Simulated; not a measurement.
**Run report: Cr₂O₃, band-structure calculation**

The run: band-structure calculation of Cr₂O₃ (R-3c, 10 atoms in the cell). Method and program: DFT PBEsol, scalar-relativistic, plane waves, PAW, spin-polarised.

The structure derives from an entry of the Crystallography Open Database. Figures and captions count atoms from 1; the log counts them from 0 in places.

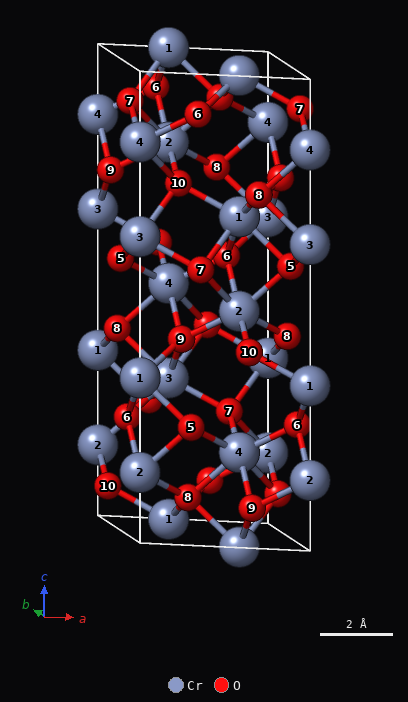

Fig. 1: The structure (ball-and-stick view of the cell 3 times as large as that of the calculation, set on its symmetry axes, seen slightly off an axis; atoms are numbered from 1 in the order of the input). An atom can appear more than once, as a periodic image.

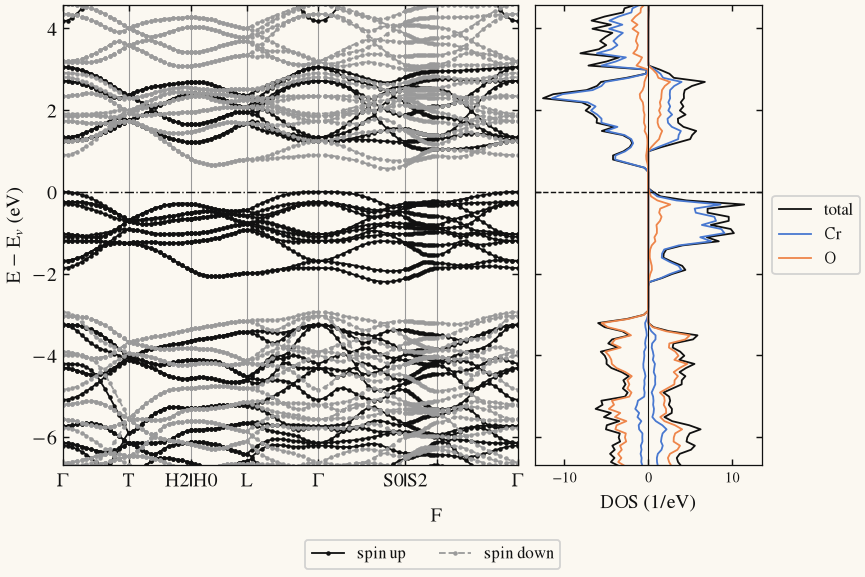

Fig. 2: Band structure along Γ–T–H2|H0–L–Γ–S0|S2–F–Γ and density of states (projected on Löwdin-orthogonalised atomic shells), with energies from the valence-band top. There is a gap of 0.57 eV on this path, indirect, from Γ to between Γ and S0.

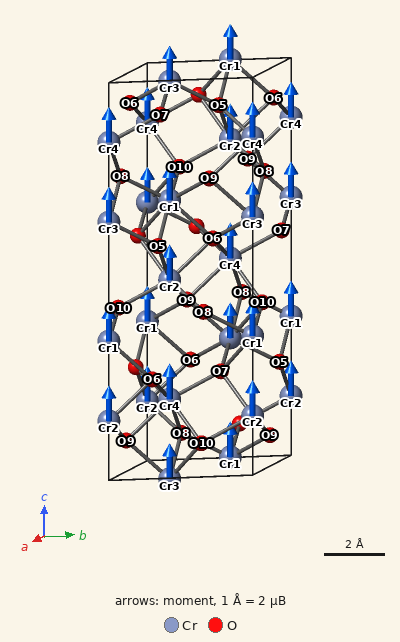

Fig. 3: Magnetic moments of the sites as blue arrows (ball-and-stick view of the cell 3 times as large as that of the calculation, set on its symmetry axes, seen slightly off an axis; atoms are numbered from 1 in the order of the input); small moments hardly show. The run is collinear, so the axis drawn is arbitrary. Site moments: all 4 Cr atoms (2.40 μB). They are counted near the atoms and needn't add up to the moment of the cell.

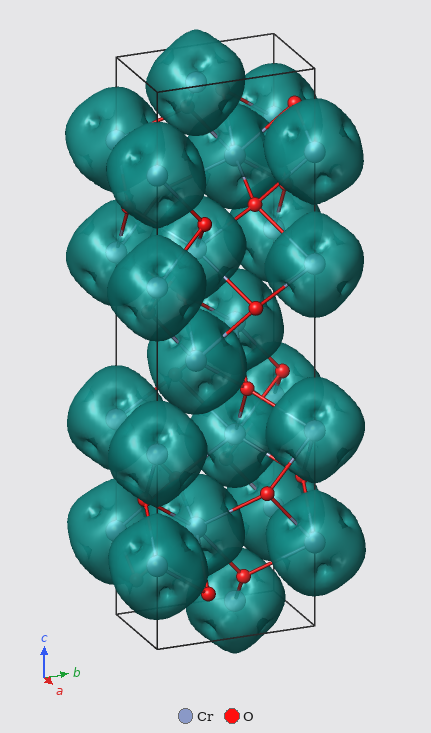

Fig. 4: Isosurface of the magnetisation density (up minus down) at +0.06 e/Å³ (teal), seen slightly off an axis. Sticks mark near contacts. The outline is the cell set on symmetry axes. The cell of the calculation (10 atoms) carries 12.0 μB net. The fields are those of the smooth PAW valence density.

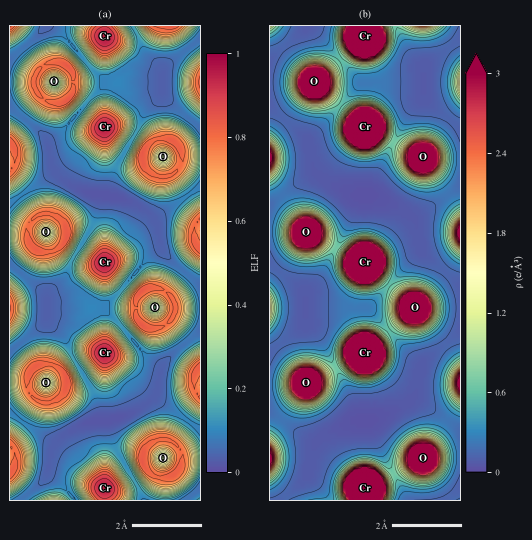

Fig. 5: (a) electron localisation function; (b) valence charge density (pseudo) on the (010) plane of the conventional cell. Atoms in the plane: Cr and O. Cr–O (1.96 Å): the density is about 0.66 e/Å³ at the midpoint; the ELF is about 0.20 at the midpoint. Cr–O (2.01 Å): the density is about 0.58 e/Å³ at the midpoint; the ELF is about 0.20 at the midpoint. Away from the nuclei the density in this plane falls to 0.03 e/Å³ at its lowest. The strong features right at Cr lie inside the PAW spheres (semicore, d or f shells) and say nothing about bonding.

The input and output of the run follow.

**Input**
```yaml
crystal:
  lattice:
    - [2.4862178977, 1.4354185725, 4.4723821141]
    - [-2.4862178977, 1.4354185725, 4.4723821141]
    - [0.0, -2.870837145, 4.4723821141]
  atoms:
    - { symbol: Cr, position: [0.3503204332, 0.3503204332, 0.3503204332], spin: 2.64 }
    - { symbol: Cr, position: [0.1496795668, 0.1496795668, 0.1496795668], spin: 2.64 }
    - { symbol: Cr, position: [0.6496795668, 0.6496795668, 0.6496795668], spin: 2.64 }
    - { symbol: Cr, position: [0.8503204332, 0.8503204332, 0.8503204332], spin: 2.64 }
    - { symbol: O, position: [0.5512639374, 0.9487360626, 0.25] }
    - { symbol: O, position: [0.25, 0.5512639374, 0.9487360626] }
    - { symbol: O, position: [0.9487360626, 0.25, 0.5512639374] }
    - { symbol: O, position: [0.4487360626, 0.0512639374, 0.75] }
    - { symbol: O, position: [0.75, 0.4487360626, 0.0512639374] }
    - { symbol: O, position: [0.0512639374, 0.75, 0.4487360626] }
basis:
  ecutwfc: 420
kpoints:
  mp_grid: { grid: [12, 12, 12] }
  band_path:
    path:
      - [[0.0, 0.0, 0.0], [0.5, 0.5, 0.5], [0.76466001, 0.23533999, 0.5]]
      - [[0.5, -0.23533999, 0.23533999], [0.5, 0.0, 0.0], [0.0, 0.0, 0.0], [0.36766999, -0.36766999, 0.0]]
      - [[0.63233001, 0.0, 0.36766999], [0.5, 0.0, 0.5], [0.0, 0.0, 0.0]]
    npoints: 14
hamiltonian:
  xc: pbesol
scf:
  occupations: { method: gaussian, width: 0.02 }
  n_extra_bands: 25
output:
  forces: true
  stress: true
  eigenvalues: true
  populations: true
  dos: { projected: true, de: 0.02, nscf_kmesh: { grid: [18, 18, 18] } }
  bader: true
  write_density: true
  write_potential: true
  elf: true
  volumetric_format: npy
magnetization:
  spin_polarized: true
checkpoint:
  read: start.run
  write: ck
  compress: false
  write_wavefunctions: false
  write_every: 100000
```

Launched with:
```bash
dft run input.yaml --threads 2 --pin off --max-ram 5120MiB --backend cpu --events-out ev --progress --plain --runs-dir out
```

**Log**
```
Warning: checkpoint.read: spin seed differs: saved 1ece6f0dae86…, current a27a9f58a046…; the loaded state replaces the seed-built initial guess (but the starting_ns of a DFT+U solve that opens without the state's occupation matrices), so the run may converge into the producing seed's basin, or, where the symmetry group that follows from this deck's starting moments and starting_ns does not hold the saved magnetisation, lose that magnetisation at its first build. Where atoms have moved since the state was saved, this difference can also decide whether moments are moved with them. A self-consistent run of this deck without the state starts from its starting moments and, under a DFT+U term, its starting_ns
scf.n_extra_bands = 25 over 46 filled bands (N_el = 92.0): the run solves 71 bands
Engine: dft, x86_64-unknown-linux-gnu
Pseudopotentials: kind: paw
Pseudopotential: Cr, paw, valence charge 14, recommended cutoff 420 eV (normal), Cr.paw
Pseudopotential: O, paw, valence charge 6, recommended cutoff 420 eV (normal), O.paw
Functional definition: PBEsol
  exchange = pbesol_x
  correlation = pbesol_c
Crystal: 10 atoms, lattice volume = 95.765 Å³
Basis set: ecut = 420 eV, 1887 PW (Γ), exchange–correlation on 72×72×72 points (8 copies of the dense FFT grid, shifted against one another)
Bands: 71, of which v1, the nominal top of the filled ones, is band 46 counted from 1 (45 counted from 0)
Symmetry: 12 space group operations
Space group: R-3c (ITA 167), of the structure as read, at distance tolerance 4.6e-5 Å
Magnetic group: BNS 167.103 (UNI 1333), of the structure as read, at distance tolerance 4.6e-5 Å
k-points: 189 of 1728
Non-local potential: Cr, projectors of the file, l = 0: 3, l = 1: 2, l = 2: 3, l = 3: 1
Non-local potential: O, projectors of the file, l = 0: 2, l = 1: 2, l = 2: 1
PAW form: soft (Blöchl's): semilocal exchange-correlation on the pseudo side does not see the compensation charge
PAW frozen core: Cr, regenerated for the run's functional, and the local potential with it (the file was generated under x = pbe(κ = 0.804, μ = 0.2195149727645171), c = pbe(β = 0.06672455060314922))
PAW frozen core: O, regenerated for the run's functional, and the local potential with it (the file was generated under x = pbe(κ = 0.804, μ = 0.2195149727645171), c = pbe(β = 0.06672455060314922))
PAW one-centre angular grid: Cr, 590 points (default); XC on 64 Gauss nodes
PAW one-centre angular grid: O, 110 points (default); XC on 64 Gauss nodes
Initial density: read from a saved state, or passed on in memory by an earlier SCF of this step, an earlier step, the calling program or the single point that the run made first
Starting moments: Σ|m| = 10.56 μB on 4 of 10 sites; this step starts from the density that it was given
Initial wavefunctions: pseudopotential atomic-orbital guess
Functional: x = pbesol(κ = 0.804, μ = 0.12345679012345678), c = pbesol(β = 0.046)
iter 1 solved again at ethr=3.70e-8 eV; its pass at ethr=3.10e-3 eV (dr2=3.40e-5 eV) is discarded
SCF iter   1: F=—  HF=-16765.958179 eV  |F-HF|=—  |Δ(HF+E_count)|=         —  Δρ=2.70e-7 (↑2.70e-7 ↓2.64e-7)  dr2=5.87e-11  dr2_m=3.53e-11  M=12.000 μB ∫|m|=12.196 μB  β_m=0.30  ethr=3.70e-8  ⟨swp⟩=3.6  Hψ=168477  notcnv=0  defer=1
eigensolver tolerance schedule: the retry pair's looser diagonalisation over-reported the residual by 579445.80 of it (diagonalisation noise at an unbounded share of the residual, at the tolerance the schedule requests for it); recorded, not acted on — ethr = c·dr2/N_el stays at c = 1.0e-1
preconditioner: auto → Resta (q_TF=auto, 2.710 Å⁻¹)  ε∞=5.6  [insulator: Δε(μ)=0.578 eV  Ē_g=13.681 eV  σ=0.020 eV  W_gap=1.00  n_scr=26 (ndim 8)  ℏωp=29.4 eV  f_vac=0.019  D(μ)=0.00/eV (n_scr^D=0)  ε∞_Penn≈5.6]
spin=Collinear: Resta preconditioning applied to the charge; magnetization (m = ρ↑ − ρ↓) channel mixes plain (no charge-response kernel on spin).
SCF iter   2: F=-16765.958179 eV  HF=-16765.958179 eV  |F-HF|=1.46e-11  |Δ(HF+E_count)|=   7.39e-8  Δρ=1.34e-7 (↑8.63e-8 ↓1.34e-7)  dr2=2.54e-11  dr2_m=3.35e-12  M=12.000 μB ∫|m|=12.196 μB  ethr=1.00e-12  ⟨swp⟩=9.3  Hψ=126868  notcnv=0
SCF 1 converged in 2 iterations: F = -16765.958179 eV  dr2 = 2.54e-11
  greatest PAW one-centre occupation: 1.000 electrons in one spin orbital (limit 2), on the Cr atom at site 3 (counted from 0), in its partial waves of l = 0
WARN: this result may not be the lowest state: it starts from a saved state, and a run that led to that state saw a lower one. See that run's warnings
NSCF: frozen V_eff on 101 k-points
NSCF: frozen V_eff on 580 k-points
SCF converged after 2 iterations
Magnetization: 12.0000 μB (52.0000 up, 40.0000 down)
Absolute magnetization: 12.2019 μB (∫|ρ↑−ρ↓|, with the PAW one-centre terms)
Spin contamination: 0.0801 ħ² per cell (⟨S²⟩ above its minimum at these occupations)
Per-site moments (μB) at R_I (Å): [(2.401369485321101, 0.8072136601960518), (2.4013694853210996, 0.8072136601960518), (2.4013694853211005, 0.8072136601960518), (2.4013694853210996, 0.8072136601960519), (0.005918345794925989, 0.8072136601960518), (0.005918345794926662, 0.8072136601960519), (0.005918345794926363, 0.8072136601960519), (0.00591834579492593, 0.8072136601960518), (0.005918345794925839, 0.8072136601960518), (0.005918345794926088, 0.8072136601960519)]
Free energy (F): -16765.958179 eV
Harris-Foulkes:  -16765.958179 eV  (|F-HF|=1.46e-11)
Internal energy: -16765.958179 eV  (E = F + TS)
E sigma→0 (E₀):  -16765.958179 eV
Fermi energy:    13.313820 eV
--- Per-component energies (eV) ---
  E_band       = -848.057311
  E_kinetic    = 2412.689924
  E_local      = -7820.725963  (includes V_loc(G=0)·N_el)
  E_nonlocal   = 621.271358
  E_hartree    = 3187.184247
  E_xc         = -986.782788
  E_vxc        = -1265.068001  (∫ρ·V_xc dr)
  E_paw        = -5587.355584  (= ΣΔE_a)
  E_vpaw       = -1170.609460  (= ΣTr[D̂ρ^β])
  E_aug_tail   = 0.016416  (compensation charges beyond the density's cutoff)
  E_ewald      = -8593.107515
  E_core_change = 0.851725  (= ΣΔE_core)
  E_smearing   = -0.000000  (= −TS)
  E_closure    = 0.000000  (closes the sum)
  Σ components = -16765.958179   (vs F -16765.958179, Δ=0.00e0)
--- Forces (eV/Å), atoms counted from 1 ---
  atom   1  Cr     0.00000000     0.00000000    -0.00003613
  atom   2  Cr    -0.00000000     0.00000000     0.00003613
  atom   3  Cr     0.00000000     0.00000000     0.00003613
  atom   4  Cr    -0.00000000    -0.00000000    -0.00003613
  atom   5  O      0.00004744     0.00000000     0.00000000
  atom   6  O     -0.00002372     0.00004108     0.00000000
  atom   7  O     -0.00002372    -0.00004108    -0.00000000
  atom   8  O     -0.00004744     0.00000000     0.00000000
  atom   9  O      0.00002372    -0.00004108    -0.00000000
  atom  10  O      0.00002372     0.00004108     0.00000000
  max |Σ_I F_I| component: 5.20e-18 eV/Å
--- Stress (GPa, compression-positive) ---
        0.003553      -0.000000      -0.000000
       -0.000000       0.003553      -0.000000
        0.000000      -0.000000      -0.010790
  P = ⅓ Tr σ = -0.0012 GPa (-0.012 kbar)
--- Band table (eV; the first three rows and the last of 378) ---
  k-point 0 ↑: bands = ["-60.0759", "-60.0535", "-60.0532", "-60.0349", "-31.6477", "-31.6090", "-31.6090", "-31.5995", "-31.5836", "-31.5836", "-31.4983", "-31.4983", "-31.4874", "-31.4874", "-31.4518", "-31.4451", "-7.6998", "-6.0475", "-6.0475", "-5.9113", "-5.8590", "-5.8590", "4.8349", "5.7353", "5.7353", "5.8717", "5.9159", "5.9159", "6.8131", "6.8817", "6.8817", "7.2904", "7.2904", "7.9339", "8.7138", "8.7138", "8.8190", "9.7718", "9.7718", "9.7805", "11.1598", "11.3357", "11.3357", "11.8280", "11.8280", "11.9195", "11.9859", "11.9859", "12.7367", "12.7781", "12.7781", "13.0256", "14.2767", "14.2767", "14.3535", "14.3535", "15.7364", "15.7364", "16.0746", "16.0746", "17.1955", "20.6135", "22.8981", "24.4875", "24.4875", "24.8964", "24.8964", "24.9612", "25.6177", "25.6177", "25.8671"]
  k-point 1 ↑: bands = ["-60.0755", "-60.0541", "-60.0527", "-60.0352", "-31.6476", "-31.6090", "-31.6078", "-31.6001", "-31.5847", "-31.5817", "-31.4985", "-31.4975", "-31.4902", "-31.4869", "-31.4519", "-31.4449", "-7.6692", "-6.0515", "-6.0460", "-5.9344", "-5.8667", "-5.8655", "4.8624", "5.7264", "5.7475", "5.7845", "5.8922", "6.0034", "6.7979", "6.8930", "6.9439", "7.2338", "7.3083", "8.0680", "8.5593", "8.7106", "8.9348", "9.6305", "9.7408", "9.7435", "11.1641", "11.2992", "11.3975", "11.8168", "11.8386", "11.9486", "11.9958", "12.0163", "12.7294", "12.7492", "12.7618", "13.0203", "14.2705", "14.2832", "14.3802", "14.4177", "15.7161", "15.7197", "16.0286", "16.0351", "17.3285", "20.7464", "22.8043", "24.1826", "24.1973", "24.7666", "25.2340", "25.2512", "25.3933", "25.4232", "26.2537"]
  k-point 2 ↑: bands = ["-60.0743", "-60.0552", "-60.0518", "-60.0362", "-31.6467", "-31.6090", "-31.6047", "-31.6020", "-31.5876", "-31.5760", "-31.4991", "-31.4985", "-31.4950", "-31.4858", "-31.4523", "-31.4445", "-7.5793", "-6.0721", "-6.0417", "-5.9988", "-5.8838", "-5.8832", "4.9318", "5.6674", "5.7763", "5.7946", "5.8139", "6.0624", "6.7877", "6.9279", "7.0701", "7.2074", "7.3291", "8.3032", "8.3521", "8.7457", "9.0191", "9.2878", "9.6301", "9.6524", "11.1579", "11.2184", "11.5498", "11.8044", "11.8845", "11.9984", "12.0504", "12.0912", "12.6650", "12.6759", "12.7402", "12.9968", "14.3010", "14.3368", "14.4227", "14.5586", "15.6489", "15.6630", "15.9121", "15.9139", "17.7097", "21.1136", "22.5236", "23.6365", "23.8993", "24.7843", "24.8711", "25.1483", "25.5210", "25.8782", "26.7205"]
  k-point 188 ↓: bands = ["-57.0793", "-57.0793", "-57.0516", "-57.0516", "-28.6909", "-28.6909", "-28.6852", "-28.6852", "-28.6852", "-28.6852", "-28.5558", "-28.5558", "-28.5558", "-28.5558", "-28.5218", "-28.5218", "-6.7520", "-6.7520", "-5.8659", "-5.8659", "-5.8659", "-5.8659", "6.3362", "6.3362", "6.5631", "6.5631", "6.5631", "6.5631", "7.4704", "7.4704", "7.4704", "7.4704", "7.4885", "7.4885", "9.0701", "9.0701", "9.3477", "9.3477", "9.3477", "9.3477", "14.7549", "14.7549", "14.7549", "14.7549", "14.9645", "14.9645", "14.9645", "14.9645", "15.0238", "15.0238", "15.3206", "15.3206", "16.6124", "16.6124", "16.6124", "16.6124", "17.0340", "17.0340", "17.0340", "17.0340", "20.2261", "20.2261", "25.1268", "25.1268", "25.1268", "25.1268", "25.3411", "25.3411", "27.7053", "27.7053", "27.9074"]
--- Löwdin populations: 10 sites ---
  site symbol       q [e]    m [muB]
     0     Cr     12.8269     2.9241
     1     Cr     12.8269     2.9241
     2     Cr     12.8269     2.9241
     3     Cr     12.8269     2.9241
     4      O      6.7094     0.0241
     5      O      6.7094     0.0241
     6      O      6.7094     0.0241
     7      O      6.7094     0.0241
     8      O      6.7094     0.0241
     9      O      6.7094     0.0241
  spilling = 0.004738 (of n_electrons = 92.000000)
--- Bader charges: 10 sites ---
  site symbol  charge [e]  shift [e]    m [muB]
     0     Cr      1.7274     0.0014     2.8274
     1     Cr      1.7274     0.0014     2.8274
     2     Cr      1.7274     0.0014     2.8274
     3     Cr      1.7274     0.0014     2.8274
     4      O     -1.1516     0.0010     0.1151
     5      O     -1.1516     0.0010     0.1151
     6      O     -1.1516     0.0010     0.1151
     7      O     -1.1516     0.0010     0.1151
     8      O     -1.1516     0.0010     0.1151
     9      O     -1.1516     0.0010     0.1151
  estimated error of the sums over rays = 4.5e-4 e
```

**File bader_charges.tsv**
```
# site	symbol	x_ang	y_ang	z_ang	partial_charge_e	electrons	volume_ang3	relative_density_drop	shared_charge_e	partial_wave_shift_e	spin_moment_mub
# quadrature_error_electrons = 4.5e-4
0	Cr	0.0000	0.0000	4.7003	1.72742	22.27258	7.92	-	1.72742	0.00143	2.82736
1	Cr	0.0000	0.0000	2.0083	1.72741	22.27259	7.92	-	1.72741	0.00143	2.82736
2	Cr	0.0000	0.0000	8.7168	1.72742	22.27258	7.92	-	1.72742	0.00143	2.82736
3	Cr	0.0000	0.0000	11.4089	1.72740	22.27260	7.92	-	1.72740	0.00143	2.82736
4	O	-0.9882	1.4354	7.8267	-1.15160	9.15160	10.68	-	-1.15160	0.00095	0.11509
5	O	-0.7490	-1.5735	7.8267	-1.15160	9.15160	10.68	-	-1.15160	0.00095	0.11509
6	O	1.7372	0.1381	7.8267	-1.15161	9.15161	10.68	-	-1.15161	0.00095	0.11509
7	O	0.9882	-1.4354	5.5905	-1.15162	9.15162	10.68	-	-1.15162	0.00095	0.11510
8	O	0.7490	1.5735	5.5905	-1.15161	9.15161	10.68	-	-1.15161	0.00095	0.11509
9	O	-1.7372	-0.1381	5.5905	-1.15162	9.15162	10.68	-	-1.15162	0.00095	0.11509
```

**File populations.tsv**
```
# site	symbol	l	j	q_up	q_dn
# orbitals = lowdin
# n_electrons = 92.000000
# spilling = 0.004738
0	Cr	0_3S	-	0.995538	0.995402
0	Cr	0_4S	-	0.217928	0.175517
0	Cr	1_3P	-	2.995340	2.995150
0	Cr	2_3D	-	3.666704	0.785321
1	Cr	0_3S	-	0.995538	0.995402
1	Cr	0_4S	-	0.217928	0.175517
1	Cr	1_3P	-	2.995340	2.995150
1	Cr	2_3D	-	3.666704	0.785321
2	Cr	0_3S	-	0.995538	0.995402
2	Cr	0_4S	-	0.217928	0.175517
2	Cr	1_3P	-	2.995340	2.995150
2	Cr	2_3D	-	3.666704	0.785321
3	Cr	0_3S	-	0.995538	0.995402
3	Cr	0_4S	-	0.217928	0.175517
3	Cr	1_3P	-	2.995340	2.995150
3	Cr	2_3D	-	3.666704	0.785321
4	O	0_2S	-	0.873293	0.866796
4	O	1_2P	-	2.493458	2.475876
5	O	0_2S	-	0.873293	0.866796
5	O	1_2P	-	2.493458	2.475876
6	O	0_2S	-	0.873293	0.866796
6	O	1_2P	-	2.493458	2.475876
7	O	0_2S	-	0.873293	0.866796
7	O	1_2P	-	2.493458	2.475876
8	O	0_2S	-	0.873293	0.866796
8	O	1_2P	-	2.493458	2.475876
9	O	0_2S	-	0.873293	0.866796
9	O	1_2P	-	2.493458	2.475876
```

**Summary**

```json
{"quantity": "outcome", "value": "converged"}
{"quantity": "space group (tolerance 0.01 Å)", "value": "R-3c (167)"}
{"quantity": "electrons treated", "value": "92"}
{"quantity": "free energy", "value": "−16765.9582 eV"}
{"quantity": "Fermi energy", "value": "13.314 eV"}
{"quantity": "gap on the k-point mesh", "value": "0.58 eV"}
{"quantity": "gap on the band path", "value": "0.57 eV"}
{"quantity": "net moment of the cell", "value": "12.00 μB"}
{"quantity": "integrated absolute moment", "value": "12.20 μB"}
{"quantity": "pressure", "value": "0.00 GPa"}
{"quantity": "largest force (length of the vector)", "value": "under 0.001 eV/Å"}
{"quantity": "hardware", "value": "2 threads of Intel Xeon (Granite Rapids), 192 GiB of memory available, shared host"}
{"quantity": "wall time", "value": "2.8 min (CPU time 5.5 min)"}
{"quantity": "peak memory", "value": "3.1 GiB"}
```

**Notes**

The program warns: no lower state was ruled out. Semilocal DFT without U tends to delocalise the d electrons of such compounds and to underestimate the gap. A lower state was found for this cell.
